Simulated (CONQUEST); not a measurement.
**Energy of PbSe along an even scaling of the cell**

System: PbSe (Fm-3m, 4 atoms in the cell).
Method: Kohn-Sham DFT of a periodic cell, PBEsol, PseudoDojo NC PBEsol, no spin polarisation (CONQUEST 1.3).

The 7 runs differ only in the geometry, by an even scaling of the cell at fixed fractional positions. The structure derives from an entry of the Crystallography Open Database.

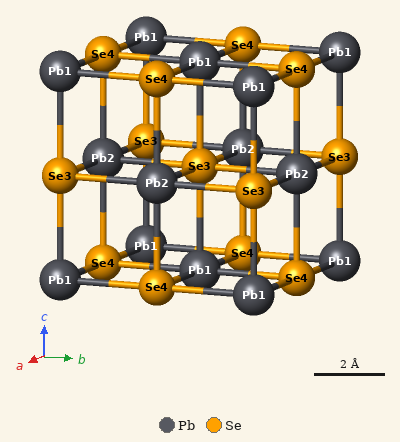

Figure 1. The structure of run 4 (ball-and-stick view of the cell 2 times as large as that of the calculation, set on its symmetry axes, seen slightly off an axis; atoms are numbered from 1 in the order of the input). An atom can appear more than once, as a periodic image.

### Input of run 4
```
IO.Title PbSe
IO.Coordinates coords.dat
IO.FractionalAtomicCoords T
IO.Iprint 2
IO.Iprint_init 1
General.NumberOfSpecies 2
General.PseudopotentialType hamann
AtomMove.TypeOfRun static
AtomMove.FullStress T
Grid.PointsAlongX 48
Grid.PointsAlongY 48
Grid.PointsAlongZ 60
DM.SolutionMethod diagon
Diag.MPMesh T
Diag.GammaCentred T
Diag.MPMeshX 6
Diag.MPMeshY 6
Diag.MPMeshZ 5
Diag.kT 0.00183747
minE.SCTolerance 1e-6
SC.MaxIters 100
IO.AtomChargeOutput T
%block ChemicalSpeciesLabel
1 207.200 Pb
2 78.960 Se
%endblock
```

Command:
```bash
OMP_NUM_THREADS=1 Conquest
```

Lattice vectors (Å) and fractional positions of run 4:
```
   4.328413    0.000000    0.000000
   0.000000    4.328413    0.000000
   0.000000    0.000000    6.121300
Pb  0.000000  0.000000  0.000000
Pb  0.500000  0.500000  0.500000
Se  0.000000  0.000000  0.500000
Se  0.500000  0.500000  0.000000
```

Run 2 has the same physical settings and fractional positions; its lattice vectors (Å) are:
```
   4.269914    0.000000    0.000000
   0.000000    4.269914    0.000000
   0.000000    0.000000    6.038570
```

### Results, with one run withheld

```tsv
run	volume per atom (Å³)	free energy per atom, from the lowest run given (meV)	pressure (GPa)	gap on the mesh (eV)
1	26.951	19.91	3.83	0.59
2	27.524	?	?	?
3	28.097	1.97	1.15	0.69
4	28.671	0.00	0.01	0.74
5	29.244	1.96	−1.04	0.78
6	29.818	7.37	−1.93	0.82
7	30.391	15.64	−2.72	0.85
```

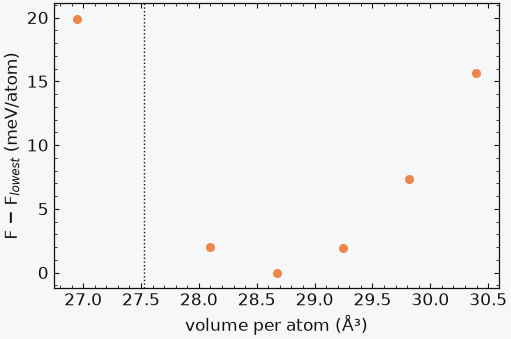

Figure 2. Free energy per atom of the runs given; the dotted line marks run 2.

Fit the runs given and predict run 2.

A cubic polynomial in V^(−2/3) (the Birch–Murnaghan form), fitted to the 6 runs given, misses them by at most 0.03 meV per atom. With x = V^(−2/3) − 0.10637 Å⁻², it reads F = 0.18088 − 802.37 x + 9.5264e+05 x² + 8.5962e+06 x³ (meV per atom). At run 2 it gives 8.37 meV per atom, and the run itself gives 8.55. The slope of the fit gives a pressure −dF/dV of 2.48 GPa there, and the run prints 2.54 GPa. The two needn't agree exactly: the fit is approximate, and the printed stress is taken on a finite basis. The fit has its minimum at 28.656 Å³ per atom, where V d²F/dV² gives 54.6 GPa: the bulk modulus at this level, since symmetry fixes the shape and the positions. The gap on the mesh goes, without turning, from 0.59 eV in run 1 to 0.85 eV in run 7; run 2 has 0.64 eV. These are gaps of this functional on this mesh, which can miss the band edges; they aren't the measured gap.

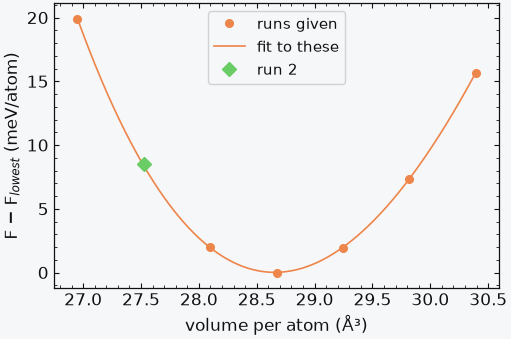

Figure 3. The fit and the withheld run.

### Some lines of the output (run 2)
```
[...]
          DFT Total Energy                 :      -382.787864384286877 Ha
          Free Energy (E-TS)               :      -382.789603701844726 Ha
          DFT Total Energy                 :      -382.789427612011139 Ha
          Free Energy (E-TS)               :      -382.789476437084545 Ha
          DFT Total Energy                 :      -382.789469007479966 Ha
          Free Energy (E-TS)               :      -382.789474374266376 Ha
          DFT Total Energy                 :      -382.789470412415596 Ha
          Free Energy (E-TS)               :      -382.789474737261173 Ha
          DFT Total Energy                 :      -382.789470673749520 Ha
          Free Energy (E-TS)               :      -382.789474469404013 Ha
          DFT Total Energy                 :      -382.789470472980724 Ha
      | Free Energy as E-TS      =      -382.789474469404013 Ha
      |* DFT total energy        =      -382.789470472980724 Ha
    force: Average pressure:      2.53728198 GPa
```

Notes: Spin–orbit coupling is left out, which matters for Pb. With a small basis of atomic orbitals these values can differ much from converged plane-wave results.

Timing: 7 timed runs behind this (PBEsol equation of state) took 83 s to 1.8 min of wall time each (median 90 s), on one thread of Intel Xeon Platinum 8375C (Ice Lake). The hosts were shared with other jobs.
